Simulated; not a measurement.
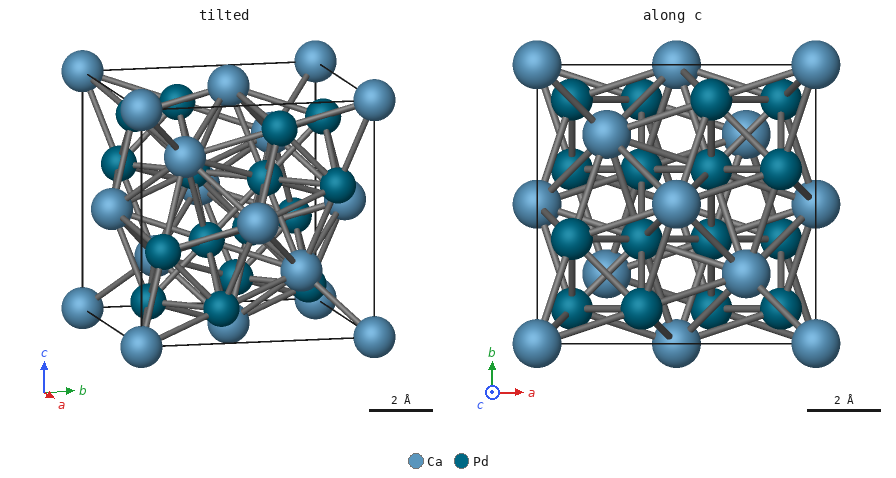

Ball-and-stick representation of a periodic structure, projected slightly off an axis and along the c axis. The parallelepiped is the conventional unit cell.

CaPd₂, cubic Laves phase (C15, MgCu₂ type), space group Fd-3m (No. 227), a = 7.740 Å, b = 7.740 Å, c = 7.740 Å, α = 90.00°, β = 90.00°, γ = 90.00°. Starting structure: a structure listed in the Materials Project. Earlier steps of the study may have refined or changed the cell and positions. It was run through an electronic-structure code as a DFT input.

This one geometry was computed with an electronic-structure code (DFT, plane waves, PAW) at four levels of theory: PBE with spin-orbit coupling, r2SCAN, PBE and LDA.

**Which level gives the highest pressure at this volume, and what does that say about its equilibrium volume?**

Highest: PBE with spin-orbit coupling (0.0 GPa) and PBE (0.0 GPa), which points to the largest equilibrium volume. Lowest, with the smallest volume: LDA (-8.8 GPa). Levels within 0.5 GPa of each other can't be told apart.

**How does the band gap change with the level of theory?**

All levels give a metal.

**Collect the results in a table.**

| level | cutoff (eV) | k-mesh of the run's cell | gap (eV) | pressure (GPa) |
| --- | --- | --- | --- | --- |
| PBE with spin-orbit coupling | 420 | 8×8×8 | metal | 0.0 |
| r2SCAN | 500 | 8×8×8 | metal | -2.7 |
| PBE | 420 | 8×8×8 | metal | 0.0 |
| LDA | 420 | 8×8×8 | metal | -8.8 |

Gaps are taken on the k-mesh or band path of each run.

Wall-clock times with 6 atoms in the input: LDA single point, 66 s; PBE single point, 70 s; r2SCAN single point, 1.9 min; PBE single point with spin-orbit coupling, 5.5 min. They ran on one thread (processor not recorded). This isn't a like-for-like benchmark. The program was a development build.
